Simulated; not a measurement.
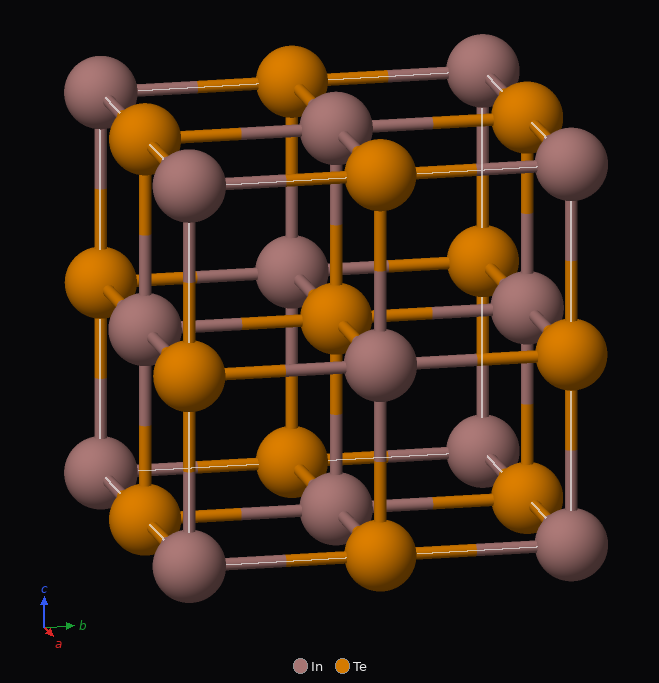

We look at a ball-and-stick model of the crystal slightly off an axis. The wireframe shows the conventional unit cell. Cell: a = 6.29 Å, b = 6.29 Å, c = 6.29 Å, α = 90.00°, β = 90.00°, γ = 90.00°.

Origin of the cell: a structure as deposited in the Crystallography Open Database. Earlier steps of the study, as a rule a relaxation of our own, may have changed the cell and positions, so they can lie some per cent off the listed ones. It went into a calculation with the program.

Question: Describe the arrangement of the atoms.

Answer: Its composition is InTe. It is face-centred cubic, space group Fm-3m (No. 225). It belongs to the family called rock salt (NaCl type). The cell has 8 atoms, namely 4 In, 4 Te. Each In atom has six Te in an octahedral arrangement at about 3.1 Å around it. Around each Te lie six In in an octahedral arrangement at about 3.1 Å. The bonds build a three-dimensional framework.

All computed values are from DFT r2SCAN, scalar-relativistic, plane waves, PAW. Settings: plane-wave cutoff 500 eV, k-points about 0.11 Å⁻¹ apart, Gaussian smearing of 0.1 eV, no spin polarisation.

Question: How large a gap does the method give, if there is one?

Answer: No gap: in this calculation bands cross the Fermi level.

Question: How charged are the atoms, by the Bader scheme?

Answer: In +0.68 e; Te -0.68 e.

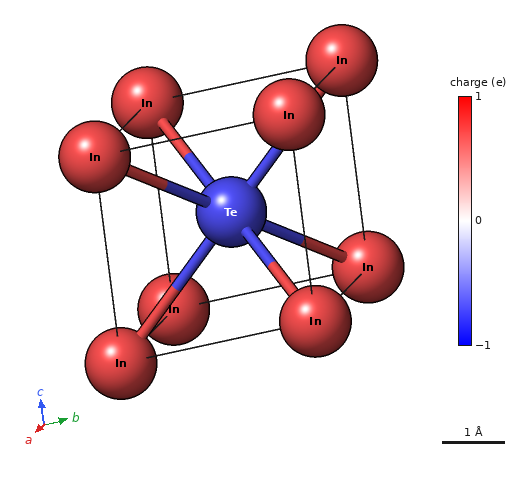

The atoms coloured by those charges. The run's cell of 2 atoms is drawn, so axes and origin can differ from the first picture.

Question: Has the structure come to rest?

Answer: No. All forces vanish to within 0.01 eV/Å. The pressure is -1.2 GPa, so the cell would contract.

Cost: the r2SCAN single point behind this (2 atoms in its input) took 70 s of wall time on one thread of Arm Neoverse V2, with a peak memory of 0.67 GiB. Command: `dft run input.yaml --threads 1 --pin off --max-ram 2560MiB --backend cpu --events-out ev --progress --plain --runs-dir out`. The host was shared with other jobs. The program was a development build.
